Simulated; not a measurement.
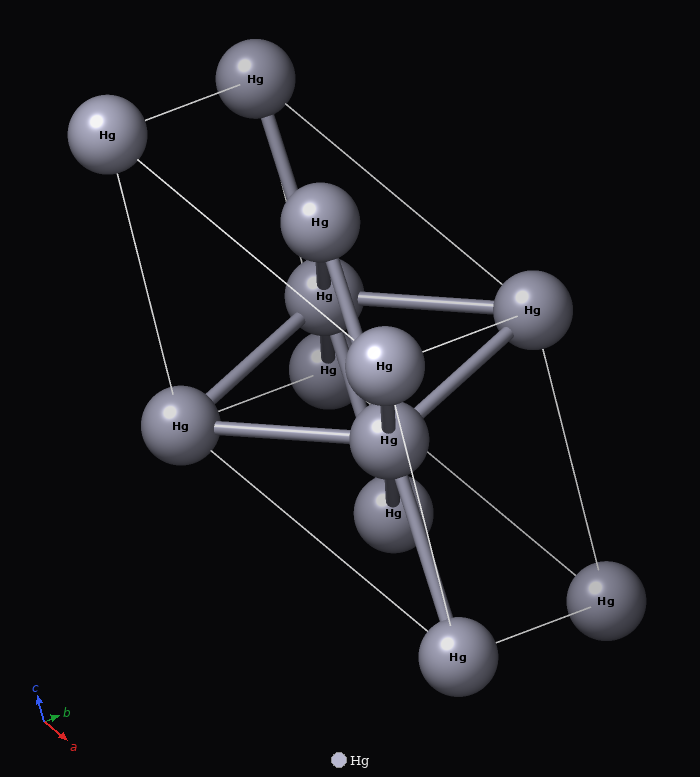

The figure gives a ball-and-stick picture of the atoms, viewed slightly off an axis. The lines enclose the unit cell; boundary atoms appear with their images.

Hg, a = 5.237 Å, b = 5.237 Å, c = 5.237 Å, α = 119.70°, β = 119.70°, γ = 90.52°. Strictly the space group is I4/mmm (No. 139, within 0.01 Å). It is a distorted form of a body-centred cubic structure, space group Im-3m (No. 229) within 0.25 Å: body-centred cubic (W type). It goes back to a structure listed in the Materials Project. Earlier steps of the study may have refined or changed the cell and positions. It went into a calculation with the program.

This one geometry was computed with an electronic-structure code (DFT, plane waves, PAW) at four levels of theory: r2SCAN, PBE+D3(BJ) with spin-orbit coupling, PBE+D3(BJ) and LDA.

Which level gives the highest pressure at this volume, and what does that say about its equilibrium volume?

Answer. Highest: r2SCAN (1.3 GPa), which points to the largest equilibrium volume. Lowest, with the smallest volume: LDA (-3.8 GPa). Levels within 0.5 GPa of each other can't be told apart.

How does the band gap change with the level of theory?

Answer. All levels give a metal.

Collect the results in a table.

Answer.
| level | cutoff (eV) | k-mesh of the run's cell | gap (eV) | pressure (GPa) |
| --- | --- | --- | --- | --- |
| r2SCAN | 500 | 12×12×12 | metal | 1.3 |
| PBE+D3(BJ) with spin-orbit coupling | 420 | 12×12×12 | metal | -1.1 |
| PBE+D3(BJ) | 420 | 12×12×12 | metal | 0.0 |
| LDA | 420 | 12×12×12 | metal | -3.8 |

Gaps are taken on the k-mesh, the band path or extra points of each run.

Wall-clock times with 4 atoms in the input: PBE+D3(BJ) single point, 1.7 min; LDA single point, 1.7 min; r2SCAN single point, 3 min; PBE+D3(BJ) single point with spin-orbit coupling, 4.7 min. They ran on one thread of Intel Xeon Platinum 8559C (Emerald Rapids). Launch command: `dft run input.yaml --threads 1 --pin off --max-ram 2560MiB --backend cpu --events-out ev --progress --plain --runs-dir out`. Each time covers all that its run computed. The hosts were shared, so the times are rough. The program was a development build.
